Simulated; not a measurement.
Consider this structure.

```
CELL_PARAMETERS angstrom
7.86157 0.00000 0.00000
0.00000 7.86157 0.00000
0.00000 0.00000 7.86157
ATOMIC_POSITIONS crystal
Na 0.50000 0.00000 0.50000
Na 0.25000 0.25000 0.25000
Ag 0.12500 0.62500 0.12500
Ag 0.12500 0.87500 0.37500
Ag 0.37500 0.87500 0.12500
Ag 0.37500 0.62500 0.37500
Na 0.50000 0.50000 0.00000
Na 0.25000 0.75000 0.75000
Ag 0.12500 0.12500 0.62500
Ag 0.12500 0.37500 0.87500
Ag 0.37500 0.37500 0.62500
Ag 0.37500 0.12500 0.87500
Na 0.00000 0.00000 0.00000
Na 0.75000 0.25000 0.75000
Ag 0.62500 0.62500 0.62500
Ag 0.62500 0.87500 0.87500
Ag 0.87500 0.87500 0.62500
Ag 0.87500 0.62500 0.87500
Na 0.00000 0.50000 0.50000
Na 0.75000 0.75000 0.25000
Ag 0.62500 0.12500 0.12500
Ag 0.62500 0.37500 0.37500
Ag 0.87500 0.37500 0.12500
Ag 0.87500 0.12500 0.37500
```

Describe what this structure looks like.

The material is NaAg2. The structure has Fd-3m (No. 227) symmetry and a face-centred cubic lattice. The structure type is cubic Laves phase (C15, MgCu₂ type). The cell has 24 atoms, namely 8 Na, 16 Ag. Each Na has twelve Ag and four Na (3.26 Å to Ag, 3.40 Å to Na). The coordination shell of Ag holds six Na and six Ag (3.26 Å to Na, 2.78 Å to Ag). The bonds build a three-dimensional framework.

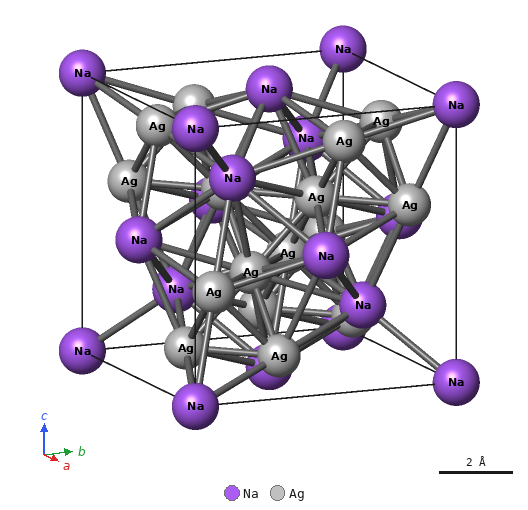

An orthographic ball-and-stick view of the structure, slightly off an axis. The conventional unit cell is outlined; an atom on or near a face, edge or corner is repeated at each equivalent position. Colours: sodium purple, silver light grey.

Starting structure: a structure as deposited in the Crystallography Open Database. The geometry was optimised with the program, DFT PBE+D3(BJ), scalar-relativistic, plane waves, PAW.

The PBE+D3(BJ) cell relaxation behind this (6 atoms in its input) took 16 s (wall time) on one thread (processor not recorded). The command was `dft run input.yaml --threads 1 --pin off --max-ram 2560MiB --backend cpu --events-out ev --progress --plain --runs-dir out`. The program was a development build.
